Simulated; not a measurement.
A series of calculations on P

Part 1: Relaxation

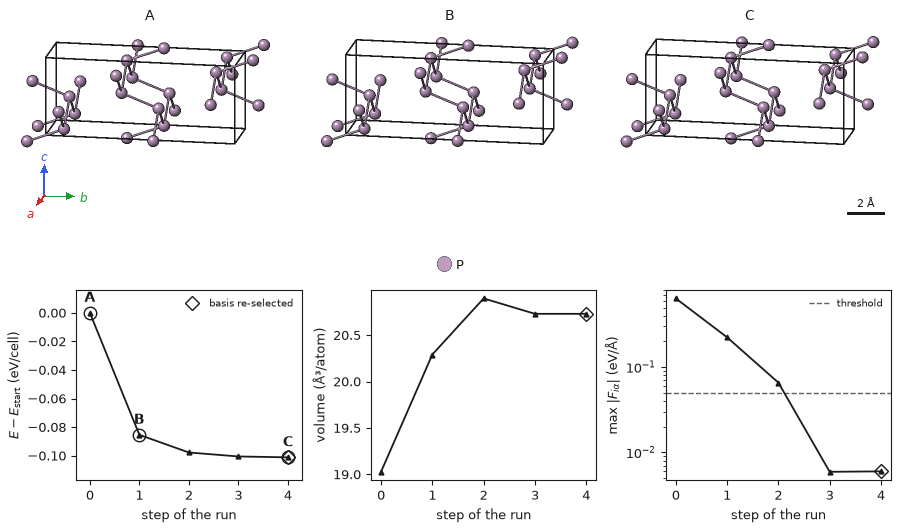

Frames of a relaxation of a crystal of P (set up in Cmce) (coarse preliminary run), marked on the history of the run. A ball-and-stick model of the conventional cell (2 times the calculation's cell), seen slightly off an axis. Lengths and directions refer to the drawn axes.

All numbers below come from an electronic-structure code, DFT r2SCAN, scalar-relativistic, plane waves, PAW.

Input
```yaml
crystal:
  lattice:
    - [1.655, -5.25, 0.0]
    - [1.655, 5.25, 0.0]
    - [0.0, 0.0, 4.38]
  atoms:
    - { symbol: P, position: [0.098, 0.902, 0.91] }
    - { symbol: P, position: [0.598, 0.402, 0.59] }
    - { symbol: P, position: [0.902, 0.098, 0.09] }
    - { symbol: P, position: [0.402, 0.598, 0.41] }
basis:
  ecutwfc: 500
kpoints:
  mp_grid: { grid: [6, 6, 4] }
hamiltonian:
  xc: r2scan
scf:
  occupations: { method: gaussian, width: 0.1 }
output:
  forces: true
  stress: true
  eigenvalues: true
relax:
  adjacent_minimum: "off"
  f_tol: 0.05
  max_steps: 80
  cell: { stress_tol: 0.5 }
```

Command:
```bash
dft run input.yaml --threads 2 --pin off --max-ram 5120MiB --backend cpu --events-out ev --progress --plain --runs-dir out
```

Question: What happens along the run?

Answer: The largest moves relative to the cell, 0.029 Å, are those of P1, P2, P3 and P4. P3 goes along [0 −2 −1]. The drawn cell changes as follows: a 3.310 → 3.306 Å (−0.1 %), b 10.500 → 10.998 Å (+4.7 %), c 4.380 → 4.561 Å (+4.1 %); the volume changes by +8.9 %. Among the contacts that change: P1–P3 2.204 → 2.249 Å, P1–P2 2.169 → 2.213 Å. Among the angles between lasting bonds that change: P2–P1–P2 99.5° → 96.6°. The space group stays Cmce (No. 64). Over 3 accepted moves (4 points after the start) the energy falls by 0.101 eV per cell of the calculation. The largest force component goes from 0.64 to 0.006 eV/Å. Pressure: 5.07 GPa at the start and −0.03 GPa at the end. The SCF was repeated once at an unchanged geometry on a basis and grid sized afresh for the cell, which shifted the energy by 0.6 meV per cell of the calculation at most. Energy changes below include the shifts from bases selected anew. From step 0 to 1: P atoms move most (0.04 Å), volume +6.6 %, energy −85.4 meV per cell of the calculation. From step 1 to 4: volume +2.2 %, energy −15.7 meV per cell of the calculation.

| step | E − E(0), meV/atom | largest force component, eV/Å | pressure, GPa | volume, Å³/atom | note |
| --- | --- | --- | --- | --- | --- |
| 0 | 0.00 | 0.6392 | 5.07 | 19.028 |  |
| 1 | -21.35 | 0.2235 | 2.13 | 20.292 |  |
| 2 | -24.43 | 0.0657 | -0.48 | 20.896 |  |
| 3 | -25.13 | 0.0059 | -0.03 | 20.730 |  |
| 4 | -25.28 | 0.0060 | -0.03 | 20.730 | same geometry, new basis |

Part 2: Relaxation

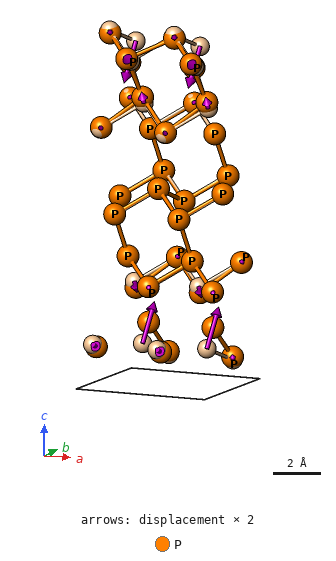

A relaxation of a slab of composition P (cut from the Cmce phase). The starting structure is drawn faded, the final one solid; purple arrows show the displacements, magnified 2 times.

The picture is a ball-and-stick view of the 2 × 1 repeat of the cell, outlined in the plane, without the vacuum (origin shifted), seen slightly off an axis.

Case: (0 2 1) slab, atoms relaxed. The slab is the (0 2 1) face of P.

All numbers below come from an electronic-structure code, DFT r2SCAN, scalar-relativistic, plane waves, PAW. Settings: plane-wave cutoff 500 eV; k-point mesh 11 × 5 × 1; occupations gaussian; smearing width 0.05 eV; no spin polarisation; dipole correction; atoms relaxed in a fixed cell; force threshold 0.02 eV/Å; at most 60 steps.

Question: Describe the change and its energy.

Answer: After 13 accepted moves (14 points after the start) the energy has fallen by 1.085 eV per cell of the calculation. The largest force component goes from 1.3 to 0.0038 eV/Å. The line search rejected the trial step at point 10 of the run, counted from 0. The largest moves relative to the structure's centre, 1.01 Å, are those of P atoms. The cell doesn't change. Some distances before and after: P–P 3.497 → 2.597 Å, P–P 2.252 → 2.180 Å, P–P 2.211 → 2.264 Å, P–P 2.252 → 2.241 Å. Among the angles between lasting bonds that change: P–P–P 103.8° → 89.4°, P–P–P 103.8° → 98.9°, P–P–P 103.8° → 107.3°. Cost: 69 min on 2 threads of Intel(R) Xeon(R) Processor @ 2.50GHz (Skylake/Cascade Lake), with other jobs on the host, peak memory 3.2 GiB.

Part 3: A change

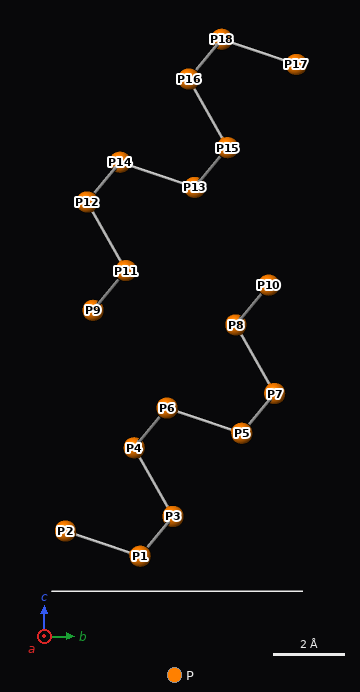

This is a (0 2 1) slab of P as cut from the relaxed bulk. The picture is a ball-and-stick view of the 2 × 1 repeat of the cell, outlined in the plane, without the vacuum, seen along the a axis.

All numbers below come from DFT r2SCAN, scalar-relativistic, plane waves, PAW. (plane-wave cutoff 500 eV; occupations gaussian; no spin polarisation) The k-mesh is chosen for each cell (12×12×8, 11×5×1). Smearing widths differ between the runs.

Now this is done to it. The atoms of the slab are relaxed at the bulk's in-plane cell.

The input:
```yaml
crystal:
  lattice:
    - [3.2996010483, 0.0, 0.0]
    - [-1.6498005241, 7.1491488093, 0.0]
    - [0.0, 0.0, 29.762439738]
  atoms:
    - { symbol: P, position: [0.6761383794, 0.3522767589, 0.2519954703] }
    - { symbol: P, position: [0.5268609965, 0.0537219931, 0.2761568462] }
    - { symbol: P, position: [0.2417296419, 0.4834592838, 0.2901102245] }
    - { symbol: P, position: [0.16426911, 0.3285382201, 0.3560040129] }
    - { symbol: P, position: [0.8791377554, 0.7582755108, 0.3699573912] }
    - { symbol: P, position: [0.7298603725, 0.459720745, 0.394118767] }
    - { symbol: P, position: [0.4447290179, 0.8894580357, 0.4080721454] }
    - { symbol: P, position: [0.367268486, 0.734536972, 0.4739659337] }
    - { symbol: P, position: [0.0821371314, 0.1642742627, 0.4879193121] }
    - { symbol: P, position: [0.9328597485, 0.8657194969, 0.5120806879] }
    - { symbol: P, position: [0.6477283938, 0.2954567877, 0.5260340663] }
    - { symbol: P, position: [0.570267862, 0.1405357239, 0.5919278546] }
    - { symbol: P, position: [0.2851365073, 0.5702730147, 0.605881233] }
    - { symbol: P, position: [0.1358591244, 0.2717182489, 0.6300426088] }
    - { symbol: P, position: [0.8507277698, 0.7014555396, 0.6439959871] }
    - { symbol: P, position: [0.7732672379, 0.5465344759, 0.7098897755] }
    - { symbol: P, position: [0.4881358833, 0.9762717666, 0.7238431538] }
    - { symbol: P, position: [0.3388585004, 0.6777170008, 0.7480045297] }
basis:
  ecutwfc: 500
kpoints:
  mp_grid: { grid: [11, 5, 1] }
hamiltonian:
  xc: r2scan
scf:
  occupations: { method: gaussian, width: 0.05 }
output:
  forces: true
  eigenvalues: true
  write_density: true
  write_potential: true
  elf: true
  volumetric_format: npy
relax:
  adjacent_minimum: "off"
  f_tol: 0.02
  max_steps: 60
efield:
  axis: 3
  dipole_correction: true
  ramp_width: 0.04
```

Run as
```bash
dft run input.yaml --threads 2 --pin off --max-ram 5120MiB --backend cpu --events-out ev --progress --plain --runs-dir out
```

**What does the calculation give for the changed structure?**

The surface energy (mean of the two faces) falls from 1.44 to 1.06 J/m². The top spacing, between the P and P planes, goes from 0.72 to 1.47 Å (+104.4 %), the bottom one (P to P) from 0.72 to 1.47 Å (+104.4 %). The lattice vectors keep their values. The largest moves relative to the structure's centre, 1.01 Å, are those of P2 and P17. P17 goes at 29° to the normal (−c side). Near-neighbour distances before and after: P–P 2.252 → 2.180 to 2.250 Å, P–P 2.211 → 2.213 to 2.264 Å.

Drawn alike, the variant:

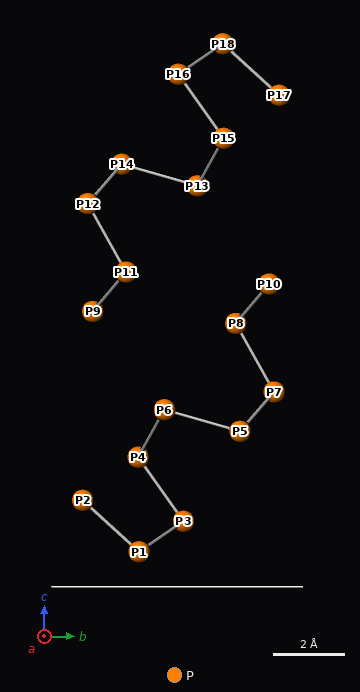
